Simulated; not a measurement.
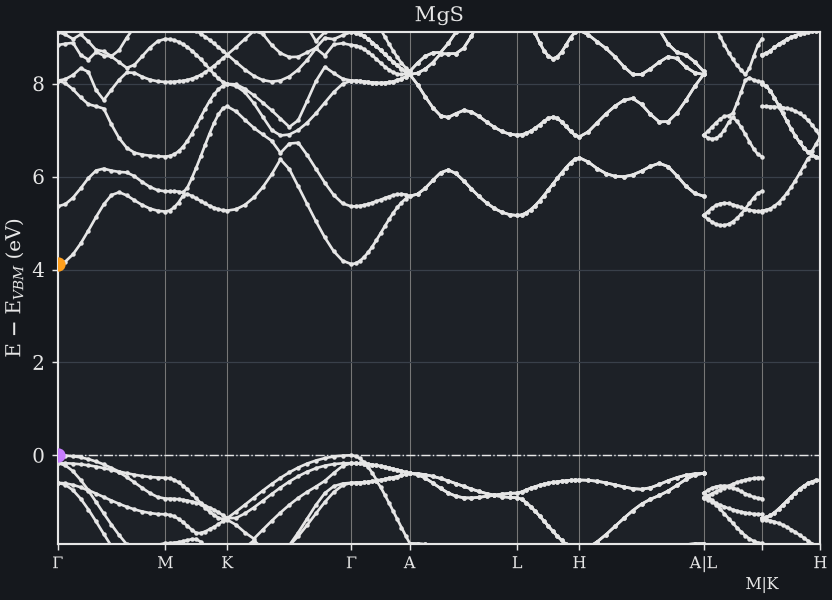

Band structure of wurtzite MgS, space group P6_3mc, 4 atoms in the cell (a = 4.035 Å, c = 6.432 Å (hexagonal axes)). Computed with an electronic-structure code: r2SCAN, built-in PAW, no spin polarisation, no spin-orbit coupling, 8×8×4 k mesh, 500 eV cutoff, Fermi-Dirac smearing of 0.05 eV. Energies are counted from the top of the valence band.

The material is gapped. The gap along this path is 4.12 eV and direct: both edges lie at Γ. The top valence level at Γ is a single band, not degenerate (spin aside). The next level lies only 0.17 eV lower. The top valence band spans 1.4 eV and the lowest conduction band 2.3 eV. The direct gaps are 6.62 eV at K, 6.94 eV at H and 5.73 eV at M.

The PAW data sets were made with another functional. LDA, GGA and most meta-GGA functionals understate gaps. The usual form of MgS is rocksalt.

Timing: a run of the r2SCAN band structure behind this (4 atoms in its input) took 19 s on one thread of Intel Xeon at 2.3 GHz, with a peak memory of 0.57 GiB. The host was shared, and the program was a development build.
